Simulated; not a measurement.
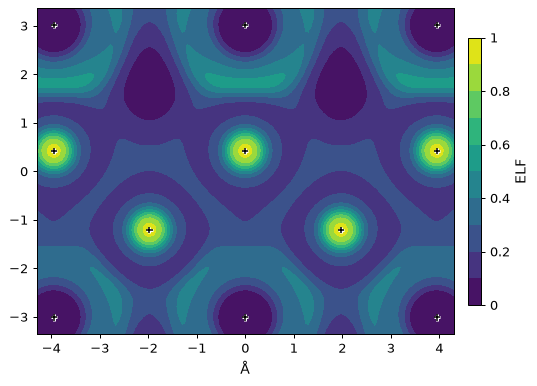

The ELF on a plane through atoms (crosses mark nuclei in the plane).

Level of theory: Kohn-Sham DFT of a periodic cell, PBEsol, built-in PAW.

Candidates:
A. LaSb, a = 6.49 Å, b = 6.49 Å, c = 6.49 Å, α = 90.00°, β = 90.00°, γ = 90.00°. Space group Fm-3m.
B. Cu$_{2}$Sb, a = 3.95 Å, b = 3.95 Å, c = 6.02 Å, α = 90.00°, β = 90.00°, γ = 90.00°. Space group P4/nmm.
C. GdP, a = 5.78 Å, b = 5.78 Å, c = 5.78 Å, α = 90.00°, β = 90.00°, γ = 90.00°. Space group Fm-3m; a cell that goes back to a database of computed crystals (as listed there, or changed since), not necessarily the ambient phase; computed pressure about −5 GPa in this cell; spin-polarised.

Question: Which system is this?

Answer: Candidate B: Cu$_{2}$Sb on the (100) plane of the conventional cell, which holds Sb and Cu. Cu–Cu (2.56 Å): the ELF is about 0.25 at the midpoint: no shared electron pair shows on this line. Cu–Sb (2.59 Å): the ELF reaches about 0.55 near the midpoint.

Timing: 3 timed runs behind this (PBEsol single point; inputs of 2 to 6 atoms) took 1.8 to 12 s of wall time each, on 1 to 2 threads of Arm Neoverse V1 or Intel Xeon at 2.3 GHz. The hosts were shared with other jobs. The program was a development build.
